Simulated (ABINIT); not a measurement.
# Optical-spectrum calculation of LaC₂ (part 2 of 2)

The same run, continued: LaC₂ (I4/mmm, 3 atoms in the cell); Kohn-Sham DFT of a periodic cell, LDA, HGH LDA semicore, no spin polarisation (ABINIT 10.8.3); cutoff 1224.51 eV, 12×12×12 k-mesh, fermi-dirac of 0.05 eV. The structure derives from an entry of the Crystallography Open Database.

Geometry of the input (Å; fractional positions):
```
-1.9670  1.9670  3.2860
1.9670  -1.9670  3.2860
1.9670  1.9670  -3.2860
La 0.0000  0.0000  0.0000
C  0.5970  0.5970  -0.0000
C  0.4030  0.4030  0.0000
```

The program's output, continued:
```
--- !ResultsGS
iteration_state: {dtset: 1, }
comment   : Summary of ground state results
lattice_vectors:
- [ -3.7170913,   3.7170913,   6.2096400, ]
- [  3.7170913,  -3.7170913,   6.2096400, ]
- [  3.7170913,   3.7170913,  -6.2096400, ]
lattice_lengths: [   8.13592,    8.13592,    8.13592, ]
lattice_angles: [125.629, 125.629,  80.499, ] # degrees, (23, 13, 12)
lattice_volume:   3.4318862E+02
convergence: {deltae:  2.274E-13, res2:  2.570E-13, residm:  3.235E-03, diffor: null, }
etotal    :  -4.31854502E+01
entropy   :   0.00000000E+00
fermie    :   2.17801167E-01
cartesian_stress_tensor: # hartree/bohr^3
- [  2.39396075E-04,   0.00000000E+00,   0.00000000E+00, ]
- [  0.00000000E+00,   2.39396075E-04,   0.00000000E+00, ]
- [  0.00000000E+00,   0.00000000E+00,   1.92418227E-04, ]
pressure_GPa:  -6.5826E+00
xred      :
- [  0.0000E+00,   0.0000E+00,   0.0000E+00, La]
- [  5.9700E-01,   5.9700E-01,   4.2918E-18,  C]
- [  4.0300E-01,   4.0300E-01,   2.8971E-18,  C]
cartesian_forces: # hartree/bohr
- [ -5.78241159E-19,  -0.00000000E+00,  -0.00000000E+00, ]
- [ -4.95915428E-19,   5.28649616E-18,   1.16566237E-02, ]
- [  1.07415659E-18,  -5.28649616E-18,  -1.16566237E-02, ]
force_length_stats: {min:   5.78241159E-19, max:   1.16566237E-02, mean:   7.77108248E-03, }
...

 Integrated electronic density in atomic spheres:
 ------------------------------------------------
 Atom  Sphere_radius  Integrated_density
    1        2.00000          6.03519635
    2        2.00000          4.21373612
    3        2.00000          4.21373612
================================================================================

 ----iterations are completed or convergence reached----

 Mean square residual over all n,k,spin=   19.178E-06; max=  32.352E-04
 reduced coordinates (array xred) for    3 atoms
       0.000000000000      0.000000000000      0.000000000000
       0.597000000000      0.597000000000      0.000000000000
       0.403000000000      0.403000000000      0.000000000000
 rms dE/dt=  5.9101E-02; max dE/dt=  7.2383E-02; dE/dt below (all hartree)
    1       0.000000000000      0.000000000000      0.000000000000
    2      -0.072383437460     -0.072383437460      0.072383437460
    3       0.072383437460      0.072383437460     -0.072383437460

 cartesian coordinates (angstrom) at end:
    1      0.00000000000000     0.00000000000000     0.00000000000000
    2     -0.00000000000000     0.00000000000000     3.92348400000000
    3     -0.00000000000000     0.00000000000000     2.64851600000000

 cartesian forces (hartree/bohr) at end:
    1     -0.00000000000000    -0.00000000000000    -0.00000000000000
    2     -0.00000000000000     0.00000000000000     0.01165662371407
    3      0.00000000000000    -0.00000000000000    -0.01165662371407
 frms,max,avg= 5.4949851E-03 1.1656624E-02   0.000E+00  0.000E+00  0.000E+00 h/b

 cartesian forces (eV/Angstrom) at end:
    1     -0.00000000000000    -0.00000000000000    -0.00000000000000
    2     -0.00000000000000     0.00000000000000     0.59940769157763
    3      0.00000000000000    -0.00000000000000    -0.59940769157763
 frms,max,avg= 2.8256350E-01 5.9940769E-01   0.000E+00  0.000E+00  0.000E+00 e/A
 length scales=  1.889726125908  1.889726125908  1.889726125908 bohr
              =  1.000000000000  1.000000000000  1.000000000000 angstroms
 Fermi (or HOMO) energy (hartree) =   0.21780   Average Vxc (hartree)=  -0.38404
 Eigenvalues (hartree) for nkpt= 163  k points:
 kpt#   1, nband= 17, wtk=  0.00058, kpt=  0.0000  0.0000  0.0000 (reduced coord)
  -1.01015   -0.38134   -0.38134   -0.37671   -0.32564    0.03688    0.04218    0.09683
   0.09683    0.21144    0.21144    0.23012    0.30762    0.33107    0.34405    0.38472
   0.38941
      occupation numbers for kpt#   1
   2.00000    2.00000    2.00000    2.00000    2.00000    2.00000    2.00000    2.00000
   2.00000    1.93925    1.93925    0.00245    0.00000    0.00000    0.00000    0.00000
   0.00000
 prteigrs : prtvol=0 or 1, do not print more k-points.

--- !EnergyTerms
iteration_state     : {dtset: 1, }
comment             : Components of total free energy in Hartree
kinetic             :  1.68886373759073E+01
hartree             :  5.36261109065955E+00
xc                  : -7.71336308728915E+00
Ewald energy        : -3.90186026873333E+01
psp_core            :  3.14398806077702E+00
local_psp           : -2.23789284679435E+01
non_local_psp       :  5.30567949609173E-01
internal            : -4.31850897656129E+01
'-kT*entropy'       : -3.60477347829642E-04
total_energy        : -4.31854502429607E+01
total_energy_eV     : -1.17513596676780E+03
band_energy         : -4.32098182011905E+00
...

 Cartesian components of stress tensor (hartree/bohr^3)
  sigma(1 1)=  2.39396075E-04  sigma(3 2)=  0.00000000E+00
  sigma(2 2)=  2.39396075E-04  sigma(3 1)=  0.00000000E+00
  sigma(3 3)=  1.92418227E-04  sigma(2 1)=  0.00000000E+00

-Cartesian components of stress tensor (GPa)         [Pressure= -6.5826E+00 GPa]
- sigma(1 1)=  7.04327568E+00  sigma(3 2)=  0.00000000E+00
- sigma(2 2)=  7.04327568E+00  sigma(3 1)=  0.00000000E+00
- sigma(3 3)=  5.66113969E+00  sigma(2 1)=  0.00000000E+00

================================================================================
== DATASET  2 ==================================================================

--- !DatasetInfo
iteration_state: {dtset: 2, }
dimensions: {natom: 3, nkpt: 163, mband: 26, nsppol: 1, nspinor: 1, nspden: 1, mpw: 4978, }
cutoff_energies: {ecut:  45.0, pawecutdg:  -1.0, }
electrons: {nelect:   1.90000000E+01, charge:   0.00000000E+00, occopt:   3.00000000E+00, tsmear:   1.83747000E-03, }
meta: {optdriver: 0, ionmov: 0, optcell: 0, iscf: -3, paral_kgb: 0, }
...

 mkfilename : getden/=0, take file _DEN from output of DATASET   1.

 Exchange-correlation functional for the present dataset will be:
  LDA: Perdew-Wang 92 LSD fit to Ceperley-Alder data - ixc=7
  J.P.Perdew and Y.Wang, PRB 45, 13244 (1992)

 Real(R)+Recip(G) space primitive vectors, cartesian coordinates (Bohr,Bohr^-1):
 R(1)= -3.7170913  3.7170913  6.2096400  G(1)=  0.0000000  0.1345138  0.0805200
 R(2)=  3.7170913 -3.7170913  6.2096400  G(2)=  0.1345138  0.0000000  0.0805200
 R(3)=  3.7170913  3.7170913 -6.2096400  G(3)=  0.1345138  0.1345138  0.0000000
 Unit cell volume ucvol=  3.4318862E+02 bohr^3
 Angles (23,13,12)=  1.25628820E+02  1.25628820E+02  8.04990602E+01 degrees

 getcut: wavevector=  0.0000  0.0000  0.0000  ngfft=  50  50  50
         ecut(hartree)=     45.000   => boxcut(ratio)=   2.03613
--------------------------------------------------------------------------------

================================================================================

--- !BeginCycle
iteration_state: {dtset: 2, }
solver: {iscf: -3, nstep: 120, nline: 4, wfoptalg: 0, }
tolerances: {tolwfr: 1.00E-12, }
...

     iter   Etot(hartree)      deltaE(h)  residm     vres2
 Non-SCF case, kpt    1 (  0.00000  0.00000  0.00000), residuals and eigenvalues=
  7.86E-13  5.99E-13  3.96E-13  7.18E-13  6.52E-13  1.27E-13  1.92E-13  4.59E-13
  5.84E-13  6.14E-13  4.44E-13  1.67E-13  5.56E-13  4.37E-13  6.33E-13  4.22E-13
  9.50E-13  7.52E-13  9.90E-13  9.72E-13  9.48E-13  6.02E-13  8.08E-13  6.98E-13
  8.53E-13  6.95E-13
 -1.0101E+00 -3.8134E-01 -3.8134E-01 -3.7671E-01 -3.2564E-01  3.6883E-02
  4.2180E-02  9.6834E-02  9.6834E-02  2.1144E-01  2.1144E-01  2.3012E-01
  3.0762E-01  3.3107E-01  3.4405E-01  3.8147E-01  3.8595E-01  3.8595E-01
  3.9824E-01  3.9824E-01  4.0545E-01  5.1521E-01  5.1824E-01  5.1824E-01
  5.4849E-01  7.0507E-01
 prteigrs : prtvol=0 or 1, do not print more k-points.

--- !ResultsGS
iteration_state: {dtset: 2, }
comment   : Summary of ground state results
lattice_vectors:
- [ -3.7170913,   3.7170913,   6.2096400, ]
- [  3.7170913,  -3.7170913,   6.2096400, ]
- [  3.7170913,   3.7170913,  -6.2096400, ]
lattice_lengths: [   8.13592,    8.13592,    8.13592, ]
lattice_angles: [125.629, 125.629,  80.499, ] # degrees, (23, 13, 12)
lattice_volume:   3.4318862E+02
convergence: {deltae:  0.000E+00, res2:  0.000E+00, residm:  1.000E-12, diffor:  0.000E+00, }
etotal    :  -4.31854502E+01
entropy   :   0.00000000E+00
fermie    :   2.17801168E-01
cartesian_stress_tensor: null
pressure_GPa: null
xred      :
- [  0.0000E+00,   0.0000E+00,   0.0000E+00, La]
- [  5.9700E-01,   5.9700E-01,   4.2918E-18,  C]
- [  4.0300E-01,   4.0300E-01,   2.8971E-18,  C]
cartesian_forces: null
force_length_stats: {min: null, max: null, mean: null, }
...

 Integrated electronic density in atomic spheres:
 ------------------------------------------------
 Atom  Sphere_radius  Integrated_density
    1        2.00000          6.03519638
    2        2.00000          4.21373609
    3        2.00000          4.21373609
================================================================================

 ----iterations are completed or convergence reached----

 Mean square residual over all n,k,spin=   61.004E-14; max=  99.999E-14
 reduced coordinates (array xred) for    3 atoms
       0.000000000000      0.000000000000      0.000000000000
       0.597000000000      0.597000000000      0.000000000000
       0.403000000000      0.403000000000      0.000000000000

 cartesian coordinates (angstrom) at end:
    1      0.00000000000000     0.00000000000000     0.00000000000000
    2     -0.00000000000000     0.00000000000000     3.92348400000000
    3     -0.00000000000000     0.00000000000000     2.64851600000000
 length scales=  1.889726125908  1.889726125908  1.889726125908 bohr
              =  1.000000000000  1.000000000000  1.000000000000 angstroms
 Eigenvalues (hartree) for nkpt= 163  k points:
 kpt#   1, nband= 26, wtk=  0.00058, kpt=  0.0000  0.0000  0.0000 (reduced coord)
  -1.01015   -0.38134   -0.38134   -0.37671   -0.32564    0.03688    0.04218    0.09683
   0.09683    0.21144    0.21144    0.23012    0.30762    0.33107    0.34405    0.38147
   0.38595    0.38595    0.39824    0.39824    0.40545    0.51521    0.51824    0.51824
   0.54849    0.70507
      occupation numbers for kpt#   1
   2.00000    2.00000    2.00000    2.00000    2.00000    2.00000    2.00000    2.00000
   2.00000    1.93925    1.93925    0.00245    0.00000    0.00000    0.00000    0.00000
   0.00000    0.00000    0.00000    0.00000    0.00000    0.00000    0.00000    0.00000
   0.00000    0.00000
 prteigrs : prtvol=0 or 1, do not print more k-points.

--- !EnergyTerms
iteration_state     : {dtset: 2, }
comment             : Components of total free energy in Hartree
kinetic             :  1.68886376513935E+01
hartree             :  5.36261109065955E+00
xc                  : -7.71336308728915E+00
Ewald energy        : -3.90186026873333E+01
psp_core            :  3.14398806077702E+00
local_psp           : -2.23789284679435E+01
non_local_psp       :  5.30567654360426E-01
internal            : -4.31850897853755E+01
'-kT*entropy'       : -3.60477346668145E-04
total_energy        : -4.31854502627221E+01
...

--- !EnergyTermsDC
iteration_state     : {dtset: 2, }
comment             : '"Double-counting" decomposition of free energy'
band_energy         : -4.32098177812719E+00
Ewald energy        : -3.90186026873333E+01
psp_core            :  3.14398806077702E+00
xc_dc               : -2.98949336092954E+00
internal            : -4.31850897656130E+01
'-kT*entropy'       : -3.60477346668145E-04
total_energy_dc     : -4.31854502429596E+01
...

================================================================================
== DATASET  3 ==================================================================

--- !DatasetInfo
iteration_state: {dtset: 3, }
dimensions: {natom: 3, nkpt: 163, mband: 22, nsppol: 1, nspinor: 1, nspden: 1, mpw: 4978, }
cutoff_energies: {ecut:  45.0, pawecutdg:  -1.0, }
electrons: {nelect:   1.90000000E+01, charge:   0.00000000E+00, occopt:   3.00000000E+00, tsmear:   1.83747000E-03, }
meta: {optdriver: 8, wfk_task: 7, }
...

 mkfilename : getwfk/=0, take file _WFK from output of DATASET   2.

 Exchange-correlation functional for the present dataset will be:
  LDA: Perdew-Wang 92 LSD fit to Ceperley-Alder data - ixc=7
  J.P.Perdew and Y.Wang, PRB 45, 13244 (1992)

--------------------------------------------------------------------------------

 Computation of velocity matrix elements (DDK)

 Parameters extracted from the Abinit header:
    ecut:     45.0
    nkpt:    1728
    mband:   26
    nsppol:  1
    nspinor: 1
    useylm:  0
    inclvkb: 2
    bmin: 1, bmax: 26
    Computing diagonal and off-diagonal matrix elements
    Between band index bmin: 1, bmax: 26

== END DATASET(S) ==============================================================
================================================================================

 -outvars: echo values of variables after computation  --------
            acell      1.8897261259E+00  1.8897261259E+00  1.8897261259E+00 Bohr
           etotal1    -4.3185450243E+01
           etotal2    -4.3185450243E+01
           etotal3     0.0000000000E+00
            fcart1    -5.7824115866E-19 -0.0000000000E+00 -0.0000000000E+00
                      -4.9591542781E-19  5.2864961588E-18  1.1656623714E-02
                       1.0741565865E-18 -5.2864961588E-18 -1.1656623714E-02
            fcart3     0.0000000000E+00  0.0000000000E+00  0.0000000000E+00
                       0.0000000000E+00  0.0000000000E+00  0.0000000000E+00
                       0.0000000000E+00  0.0000000000E+00  0.0000000000E+00
            rprim     -1.9670000000E+00  1.9670000000E+00  3.2860000000E+00
                       1.9670000000E+00 -1.9670000000E+00  3.2860000000E+00
                       1.9670000000E+00  1.9670000000E+00 -3.2860000000E+00
           strten1     2.3939607454E-04  2.3939607454E-04  1.9241822705E-04
                       0.0000000000E+00  0.0000000000E+00  0.0000000000E+00
           strten3     0.0000000000E+00  0.0000000000E+00  0.0000000000E+00
                       0.0000000000E+00  0.0000000000E+00  0.0000000000E+00
           xangst      0.0000000000E+00  0.0000000000E+00  0.0000000000E+00
                      -7.3066778663E-17  8.9950689174E-17  3.9234840000E+00
                      -2.1983027240E-17  3.3380373866E-17  2.6485160000E+00
             xred      0.0000000000E+00  0.0000000000E+00  0.0000000000E+00
                       5.9700000000E-01  5.9700000000E-01  4.2917921990E-18
                       4.0300000000E-01  4.0300000000E-01  2.8971394576E-18
 Calculation completed.
```

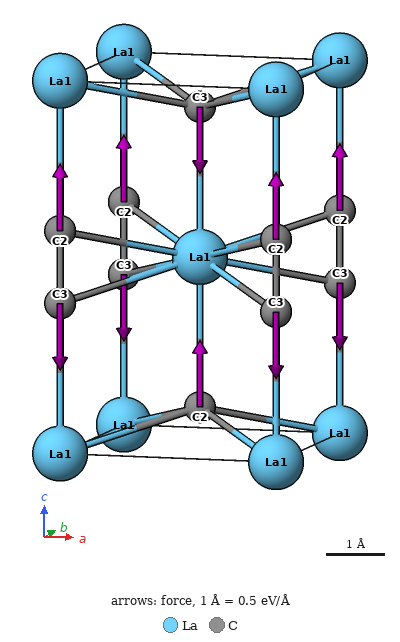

Forces on the atoms as pink arrows (ball-and-stick view of the cell 2 times as large as that of the calculation, set on its symmetry axes, seen slightly off an axis; atoms are numbered from 1 in the order of the input). The largest act on C2, C3 (0.60 eV/Å). The geometry is not a stationary point of this energy.

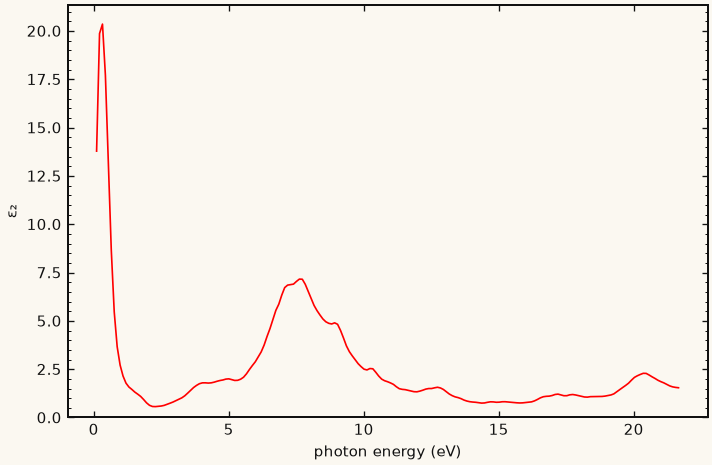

Imaginary part of the dielectric function (first component that the program prints). The highest peak, 20.4, lies at 0.33 eV.

Summary:

| quantity | value |
| --- | --- |
| outcome | converged |
| space group (tolerance 0.01 Å) | I4/mmm (139) |
| electrons treated | 19 |
| free energy | −1175.1360 eV |
| Fermi energy | 5.927 eV |
| gap on the k-point mesh | none (metallic) |
| pressure | −6.58 GPa |
| largest force (length of the vector) | 0.599 eV/Å |
| hardware | 4 threads of Intel Xeon (Granite Rapids), 32 GiB of memory available, shared host |

Further notes kept with the run: Slow version without MPI-IO support. Processors send data to master. Points of doubt noted for this run: cutoff too low for stress; no intraband term. The cell is under a tension of 6.6 GPa at this level, so it is not at its volume of zero pressure.
